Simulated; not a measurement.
# Run report: C9H, geometry relaxation (part 3 of 3)

The same run, continued: C9H (slab, 10 atoms in the cell); DFT PBE+D3(BJ), scalar-relativistic, plane waves, PAW, no spin polarisation; cutoff 420 eV, 12×12×1 k-mesh, Gaussian smearing of 0.1 eV. The structure derives from an entry of the Crystallography Open Database. The input holds or restrains some coordinates. It belongs to a series of runs on one base structure; here: CH put at a bridge C-C site.

Geometry of the input (Å; fractional positions):
```
2.4650  0.0000  0.0000
-1.2325  2.1347  0.0000
0.0000  0.0000  30.2077
C  0.0000  0.0000  0.2814
C  0.6667  0.3333  0.2814
C  0.0000  0.0000  0.3929
C  0.3333  0.6667  0.3929
C  0.0000  0.0000  0.5045
C  0.6667  0.3333  0.5045
C  0.0000  0.0000  0.6160
C  0.3333  0.6667  0.6160
C  0.1667  0.3333  0.6610
H  0.1667  0.3333  0.6974
```

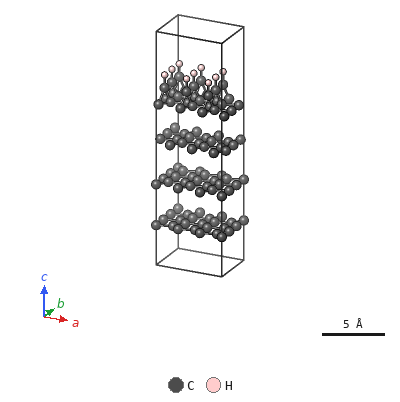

The geometry at step 9 of the log (ball-and-stick view of the 3 × 3 repeat of the cell, with the vacuum cut short, seen slightly off an axis).

Remarks

Notes on the run: the exchange-correlation potential is rough where the density is thin.

Cost: the PBE+D3(BJ) relaxation behind this (10 atoms in its input) took 86 s of wall time on 2 threads of AMD EPYC 7R43 (Zen 3), with a peak memory of 0.54 GiB. Command: `dft run input.yaml --threads 2 --pin off --max-ram 5120MiB --backend cpu --events-out ev --progress --plain --runs-dir out`. The host was shared, and the program was a development build.
